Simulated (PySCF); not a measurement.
Si: converge calculation

- system: Si (2 atoms in the cell)
- method: Kohn-Sham DFT of a periodic cell in Gaussian orbitals, r2SCAN, DZVP-MOLOPT-SR/GTH-PBE (PySCF 2.14.0)

The structure derives from a Materials Project entry. The run did not end well. It belongs to a series of runs on one base structure; here: k mesh = 6x6x6.

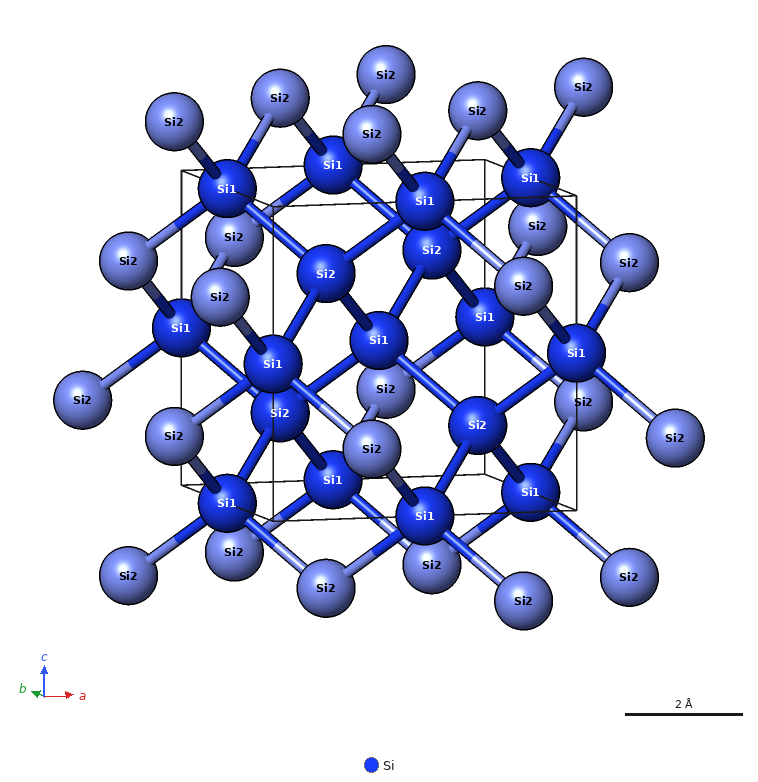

**Figure 1.** The structure as given in the input (ball-and-stick view of the cell 4 times as large as that of the calculation, set on its symmetry axes, seen slightly off an axis; neighbours outside the cell are drawn fainter; atoms are numbered from 1 in the order of the input). Near neighbours in the crystal (not all of them lie inside the picture): Si has 4 Si at 2.36 Å.

### Input file
```python
import json
import numpy as np
from pyscf.pbc import gto, scf, dft, df

cell = gto.Cell()
cell.basis = 'DZVP-MOLOPT-SR-GTH-q4'
cell.pseudo = 'GTH-PBE-q4'
cell.fromfile('Si.cif')
cell.ke_cutoff = 50  # hartree
cell.exp_to_discard = 0.02
cell.precision = 1e-08
cell.space_group_symmetry = True
cell.symmorphic = False
cell.max_memory = 2940  # MB
cell.verbose = 4
cell.build()

res = {}
kpts = cell.make_kpts([6, 6, 6], space_group_symmetry=True, time_reversal_symmetry=True)
cell.space_group_symmetry = False  # the mesh holds the operations; no search on the supercells of the integral code
mf = dft.KRKS(cell, kpts, xc='r2scan')
mf = mf.multigrid_numint()
mf = mf.smearing(sigma=0.00183747, method='fermi')  # hartree
mf.conv_tol = 1e-07
mf.max_cycle = 60

mf.kernel()
res.update(converged=bool(mf.converged), e_tot=mf.e_tot, nelec=cell.nelectron, nao=cell.nao, mesh=list(map(int, cell.mesh)), a=cell.lattice_vectors().tolist(), coords=cell.atom_coords().tolist(),
           mo_energy=[np.real(x).tolist() for x in mf.mo_energy], mo_occ=[np.real(x).tolist() for x in mf.mo_occ])
res.update(e_free=mf.e_free, e_zero=mf.e_zero)
res.update(kpts=kpts.kpts_scaled_ibz.tolist(), weights=kpts.weights_ibz.tolist())
res['parts'] = {k: float(np.real(v)) for k, v in mf.scf_summary.items() if np.isscalar(v)}
json.dump(res, open('results.json', 'w'))
if not mf.converged:
    raise SystemExit('SCF not converged')

print('levels (eV)')
for i, kp in enumerate(res['kpts'][:40]):
    print('k %7.4f %7.4f %7.4f  ' % tuple(kp), ' '.join('%.3f' % (x * 27.211386) for x in res['mo_energy'][i][:9]))

mf = mf.to_khf()  # unfold to the whole mesh
kpts = mf.kpts
# Mulliken populations
dm, s = np.asarray(mf.make_rdm1()), np.asarray(mf.get_ovlp())
sites = cell.aoslice_by_atom()[:, 2:]
tot = np.einsum('kij,kji->i', dm, s).real / len(kpts)
res['mulliken'] = [cell.atom_charge(i) - tot[a0:a1].sum() for i, (a0, a1) in enumerate(sites)]
print('Mulliken charges', np.round(res['mulliken'], 5))
res['meta_lowdin'] = mf.mulliken_meta()[1].tolist()
res['done'] = True
json.dump(res, open('results.json', 'w'))
```

### File Si.cif
```
data_Si
_cell_length_a 3.84927886
_cell_length_b 3.84927886
_cell_length_c 3.84927886
_cell_angle_alpha 60.00000000
_cell_angle_beta 60.00000000
_cell_angle_gamma 60.00000000
_space_group_name_H-M_alt 'P1'
_space_group_name_Hall 'P 1'
_space_group_IT_number 1
loop_
_space_group_symop_operation_xyz
'x,y,z'
loop_
_atom_site_label
_atom_site_type_symbol
_atom_site_symmetry_multiplicity
_atom_site_Wyckoff_symbol
_atom_site_fract_x
_atom_site_fract_y
_atom_site_fract_z
_atom_site_occupancy
Si1 Si 1 a 0.5000000000 0.5000000000 0.5000000000 1
Si2 Si 1 a 0.7500000000 0.7500000000 0.7500000000 1
```

Launched with:
```bash
OMP_NUM_THREADS=2 python -u run.py > log
```

### The program's output
```
Discarded 0 diffused primitive functions, 0 contracted functions
time reversal: False
k-points in IBZ                         weights
  0:  0.000000,  0.000000,  0.000000    1/216
  1:  0.500000,  0.500000, -0.000000    3/216
  2:  0.500000,  0.500000,  0.500000    4/216
  3:  0.666667,  0.666667,  0.000000    6/216
  4:  0.666667,  0.666667,  0.333333    12/216
  5:  0.666667,  0.666667,  0.666667    8/216
  6:  0.833333,  0.500000,  0.333333    12/216
  7:  0.833333,  0.500000,  0.500000    24/216
  8:  0.833333,  0.666667,  0.333333    24/216
  9:  0.833333,  0.666667,  0.500000    24/216
 10:  0.833333,  0.833333,  0.000000    6/216
 11:  0.833333,  0.833333,  0.166667    24/216
 12:  0.833333,  0.833333,  0.333333    24/216
 13:  0.833333,  0.833333,  0.500000    24/216
 14:  0.833333,  0.833333,  0.666667    12/216
 15:  0.833333,  0.833333,  0.833333    8/216

******** <class 'pyscf.pbc.scf.smearing.SmearingKsymAdaptedKRKS'> ********
method = SmearingKsymAdaptedKRKS
initial guess = minao
damping factor = 0
level_shift factor = 0
DIIS = <class 'pyscf.scf.diis.CDIIS'>
diis_start_cycle = 1
diis_space = 8
diis_damp = 0
SCF conv_tol = 1e-07
SCF conv_tol_grad = None
SCF max_cycles = 60
direct_scf = True
direct_scf_tol = 1e-13

******** PBC SCF flags ********
N kpts (BZ) = 216
N kpts (IBZ) = 16
Exchange divergence treatment (exxdiv) = ewald
    madelung (= occupied orbital energy shift) = 0.07428169164715338
    Total energy shift due to Ewald probe charge = -1/2 * Nelec*madelung = -0.297126766589
DF object = <pyscf.pbc.df.fft.FFTDF object>
XC functionals = r2scan
small_rho_cutoff = 0
Uniform grid, mesh = [28 28 28]
Set gradient conv threshold to 0.000316228
nelec by numeric integration = 8.000000000000004
init E= -7.79084463707891
    sigma = 0.00183747  Optimized mu = 0.242753811209  entropy = 0.000250660755951
nelec by numeric integration = 8.000000000000018
    Total E(T) = -7.87195806850604  Free energy = -7.87195852908765  E0 = -7.87195829879685
cycle= 1 E= -7.87195806850604  delta_E= -0.0811  |g|= 0.0698  |ddm|= 10.4
    sigma = 0.00183747  Optimized mu = 0.239094464139  entropy = 7.50775515071e-05
nelec by numeric integration = 8.00000000000002
    Total E(T) = -7.87209593136685  Free energy = -7.8720960693196  E0 = -7.87209600034322
cycle= 2 E= -7.87209593136685  delta_E= -0.000138  |g|= 0.00732  |ddm|= 0.15
    sigma = 0.00183747  Optimized mu = 0.239761812923  entropy = 8.35525400323e-05
nelec by numeric integration = 8.000000000000018
    Total E(T) = -7.8720983990133  Free energy = -7.87209855253859  E0 = -7.87209847577594
cycle= 3 E= -7.8720983990133  delta_E= -2.47e-06  |g|= 0.0011  |ddm|= 0.0287
    sigma = 0.00183747  Optimized mu = 0.239664781459  entropy = 8.17124994644e-05
nelec by numeric integration = 8.000000000000018
    Total E(T) = -7.8720984729142  Free energy = -7.87209862305847  E0 = -7.87209854798634
cycle= 4 E= -7.8720984729142  delta_E= -7.39e-08  |g|= 7.31e-06  |ddm|= 0.00358
    sigma = 0.00183747  Optimized mu = 0.239664483885  entropy = 8.17051627237e-05
```

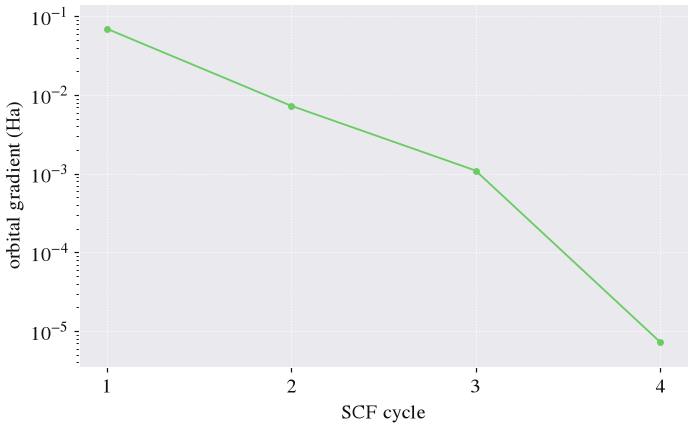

**Figure 2.** Convergence of the self-consistent field: orbital gradient against the SCF cycle. The run ended after 4 cycles.

```
nelec by numeric integration = 8.000000000000014
    Total E(T) = -7.87209847292971  Free energy = -7.87209862306049  E0 = -7.8720985479951
Extra cycle  E= -7.87209847292971  delta_E= -1.55e-11  |g|= 6.98e-07  |ddm|= 2.33e-05
converged SCF energy = -7.87209847292971
levels (eV)
k  0.0000  0.0000  0.0000   -6.530 6.078 6.078 6.078 8.834 8.834 8.834 9.707 15.147
k  0.5000  0.5000 -0.0000   -2.199 -2.199 3.062 3.062 7.041 7.041 17.052 17.052 18.730
k  0.5000  0.5000  0.5000   -4.111 -1.246 4.798 4.798 7.803 9.759 9.759 17.754 18.556
k  0.6667  0.6667  0.0000   -4.542 0.747 3.521 3.521 7.030 8.487 13.989 13.989 16.876
k  0.6667  0.6667  0.3333   -3.133 -1.096 1.484 3.839 7.911 12.766 13.166 13.869 14.335
k  0.6667  0.6667  0.6667   -5.096 0.455 5.010 5.010 8.042 9.916 9.916 15.414 15.679
k  0.8333  0.5000  0.3333   -2.081 -2.081 2.271 2.271 9.213 9.213 13.639 13.639 17.881
k  0.8333  0.5000  0.5000   -3.329 -0.888 2.284 3.375 7.397 9.220 14.273 14.373 18.068
k  0.8333  0.6667  0.3333   -3.124 -1.165 1.892 3.184 9.862 10.013 13.011 13.470 14.475
k  0.8333  0.6667  0.5000   -4.143 0.084 2.351 3.666 9.259 10.412 10.708 13.808 16.610
k  0.8333  0.8333  0.0000   -6.025 3.896 4.815 4.815 7.999 10.762 10.762 11.003 13.669
k  0.8333  0.8333  0.1667   -5.175 1.376 3.983 4.229 8.305 10.615 11.245 11.619 16.218
k  0.8333  0.8333  0.3333   -3.940 -0.884 3.161 4.193 8.395 10.596 11.179 13.528 17.847
k  0.8333  0.8333  0.5000   -4.338 -0.262 2.884 4.695 8.794 10.668 10.715 14.487 14.803
k  0.8333  0.8333  0.6667   -5.540 2.129 3.559 5.470 9.355 9.914 10.312 12.659 13.436
k  0.8333  0.8333  0.8333   -6.153 3.556 5.598 5.598 8.647 9.536 9.536 12.014 14.603
Mulliken charges [-0.  0.]
```

### Outcome

```csv
quantity,value
outcome,stopped at the time limit
space group (tolerance 0.01 Å),Fd-3m (227)
electrons treated,8
free energy,−214.2107 eV
total energy,−214.2107 eV
Fermi energy of the self-consistent step,6.522 eV
gap on the k-point mesh,0.95 eV
hardware,"2 threads of Intel Xeon @ 2.50GHz (Skylake/Cascade Lake), 189 GiB of memory available, shared host"
wall time,13 min (CPU time 16 min)
peak memory,3.4 GiB
```

### Diagnosis

The run was cut off by its time limit, so the output is incomplete. Further notes kept with the run: SCF converged, the step after it ran out of time.
